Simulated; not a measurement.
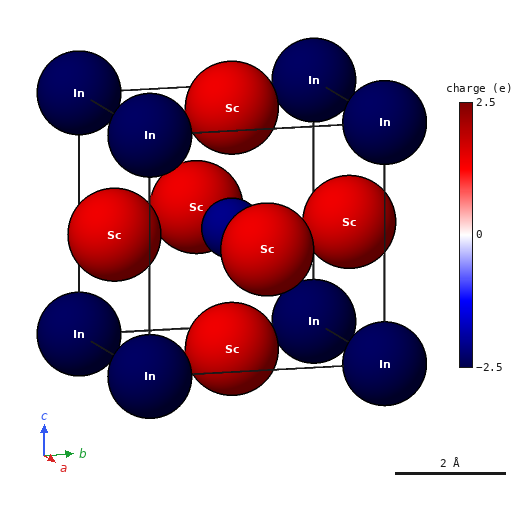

The crystal in a spheres-only representation, seen slightly off an axis. The simulation cell is drawn as a box. The atoms of this Sc3InN cell are coloured by their Bader charge.

Setup: unnamed code, DFT r2SCAN, scalar-relativistic, plane waves, PAW; plane waves up to 500 eV, 8×8×8 k-mesh, Gaussian smearing of 0.1 eV, no spin polarisation.

**What do the colours say about charge transfer?**

Most positive: Sc; most negative: In. Charges: about Sc +1.5 e; In -2.3 e; N -2.1 e.

Provenance: a structure as deposited in the Crystallography Open Database. Earlier steps of the study may have refined or changed the cell and positions. The program was used for an electronic-structure calculation on it.

Run time: the r2SCAN single point behind this (5 atoms in its input) took 81 s on one thread of Arm Neoverse V2. The host was shared with other jobs. The program was a development build.
